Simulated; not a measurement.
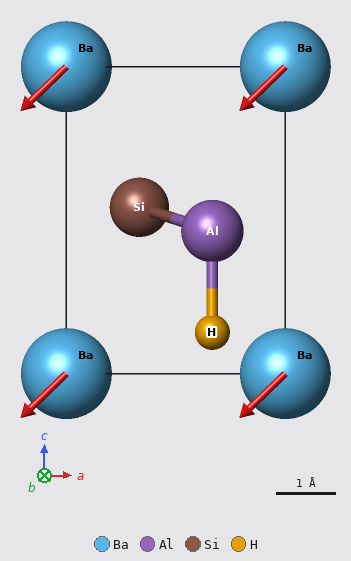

A crystal of BaAlSiH (P3m1): Ba1 (one in each cell of 4 atoms) is moved towards the nearest copy of atom 3 (Si) at 3.475 Å, all else fixed. The picture shows the reference cell. The red arrows give the direction of positive displacement. The picture is a ball-and-stick view of the cell of the calculation, seen along the b axis.

Method: DFT PBE, scalar-relativistic, plane waves, PAW. Settings: plane-wave cutoff 420 eV; k-point mesh 9 × 9 × 6; occupations gaussian; smearing width 0.05 eV; no spin polarisation. Energies (free energies at the smearing named) are counted from the cell as listed in its source, which wasn't relaxed.

```xyz
4
Lattice="4.3342 0.0000 0.0000 -2.1671 3.7536 0.0000 0.0000 0.0000 5.2626" Properties=species:S:1:pos:R:3 pbc="T T T"
Ba    4.3342    0.0000    0.0023
Al    2.1671    1.2512    2.4484
Si    0.0000    2.5024    2.8539
H     2.1671    1.2512    0.7100
```

Predict the energy profile (the displacement: −0.10, −0.08, −0.06, −0.04, −0.02, 0.00, 0.04, 0.06, 0.08, 0.10 Å).

Answer.
| displacement (Å) | ΔE (meV/cell) |
| --- | --- |
| −0.10 | 16.1 |
| −0.08 | 10.0 |
| −0.06 | 5.3 |
| −0.04 | 2.2 |
| −0.02 | 0.4 |
| 0.00 | 0.0 |
| 0.04 | 3.2 |
| 0.06 | 6.8 |
| 0.08 | 11.6 |
| 0.10 | 17.7 |

The lowest computed point lies at the displacement 0.00 Å (0.0 meV/cell). A fit over the points gives a curvature at zero of about 3.4 eV/Å². The well is nearly symmetric. The distortion takes the space group from P3m1 to Cm.

Timing: 9 of the runs behind this (PBE single point; inputs of 4 atoms) needed 8.3 to 23 s of wall time each (median 18 s), on 2 threads of Arm Neoverse N1. Launch command: `dft run input.yaml --threads 2 --pin off --max-ram 2560MiB --backend cpu --events-out ev --progress --plain --runs-dir out`. The hosts were shared with other jobs. The program was a development build.
